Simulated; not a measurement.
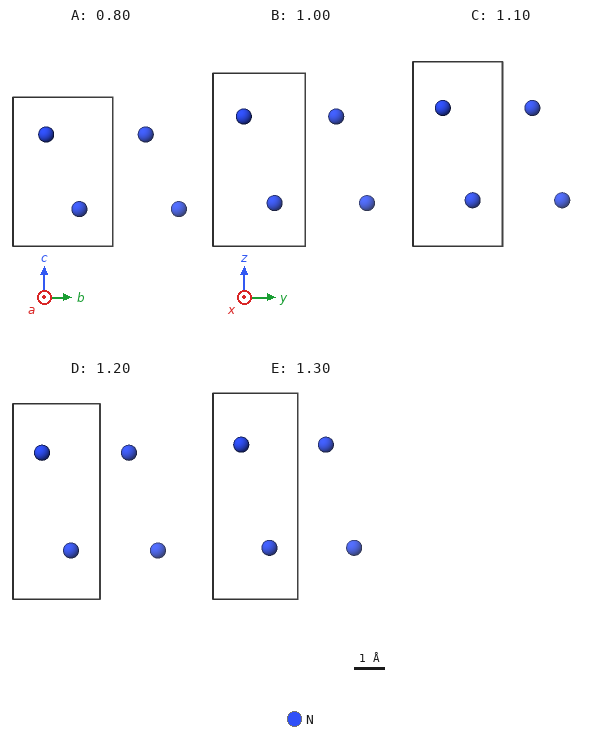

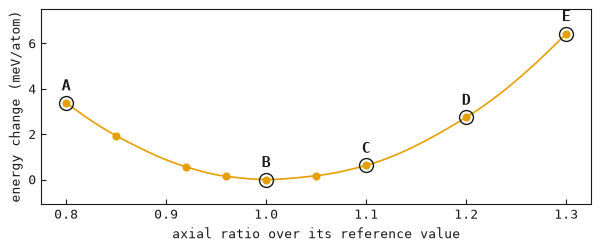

Solid N (P6_3/mmc): the ratio of the cell's length along z to its lengths across, counted as 1 for the reference, is changed at fixed volume (a c/a path), with the atoms kept at their fractional coordinates. x, y and z are the Cartesian axes of the input. The lettered frames are marked on the plot. Style: ball-and-stick. Shown: the cell of the calculation, repeated 2 × 2 × 1 with one cell outlined, along the a axis.

Computed with DFT LDA, scalar-relativistic, plane waves, PAW. Settings: plane-wave cutoff 420 eV; k-point mesh 12 × 12 × 6; occupations gaussian; smearing width 0.05 eV; collinear spin. Energies (free energies at the smearing named) are counted from the cell as listed in its source, which wasn't relaxed.

Describe the profile.

Answer. Of the computed points the lowest is at the relative ratio 1.00, 0.00 meV/atom. The end points stand at 3.38 meV/atom (0.80) and 6.44 meV/atom (1.30). The distortion keeps the space group P6_3/mmc. At the relative ratio 1.30 the cell of the drawing goes a 3.629 → 3.325 Å, b 3.629 → 3.325 Å, c 5.890 → 7.016 Å.

The computed points:

```csv
axial ratio over its reference value,energy change (meV/atom)
0.80,3.38
0.85,1.93
0.92,0.56
0.96,0.14
1.00,0.00
1.05,0.17
1.10,0.62
1.20,2.74
1.30,6.44
```

Limits of the set-up: without a dispersion correction the spacing of layers or molecules that only dispersion holds together is unreliable.

Run times: 9 of the runs behind this (LDA single point; inputs of 2 atoms) took 6.7 to 8.3 s of wall time each (median 7.4 s), on one thread of Arm Neoverse V1. Launch command: `dft run input.yaml --threads 1 --pin off --max-ram 2560MiB --backend cpu --events-out ev --progress --plain --runs-dir out`. The hosts were shared with other jobs. The program was a development build.
